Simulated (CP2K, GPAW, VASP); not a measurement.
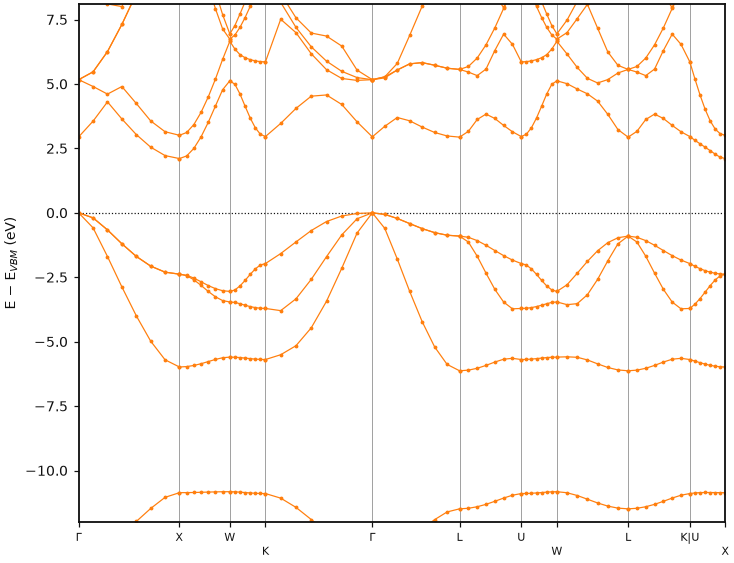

Band structure. Energies are counted from the top of the valence band.

### Which of these calculations gave it?
A. fcc Cu, space group Fm-3m (No. 225), 1 atom in the primitive cell (cubic a = 3.615 Å); LDA
B. fcc Pt, space group Fm-3m, 1 atom in the primitive cell (cubic a = 3.924 Å); LDA+SOC
C. zincblende AlAs, space group F-43m (No. 216), 2 atoms in the primitive cell (cubic a = 5.661 Å); HSE06

C. The bands leave a gap. The gap along this path is 2.10 eV and indirect, from the valence-band top at Γ to the conduction-band bottom at X; the smallest direct gap is 2.95 eV, at Γ. Three bands meet at the valence-band top at Γ: it is triply degenerate (spin aside). The top valence band spans 3.0 eV and the lowest conduction band 3.0 eV. A face-centred cubic lattice: the path Γ–X–W–K–Γ–L–U–W–L–K|U–X runs through the special points of its Brillouin zone.

Computed with VASP 6.6.1: HSE06, VASP PAW PBE potentials, release 64 (As, Al), no spin polarisation, no spin-orbit coupling, 6×6×6 k mesh, 520 eV cutoff.

The PAW data sets were made with another functional. Spin-orbit coupling is left out, which matters for As. The k mesh is thin for exact exchange.

Wall-clock times: LDA band structure in GPAW, 28 s on one thread of Intel Xeon Platinum 8375C (Ice Lake). Each time covers all that its run computed. The hosts were shared, so the times are rough.
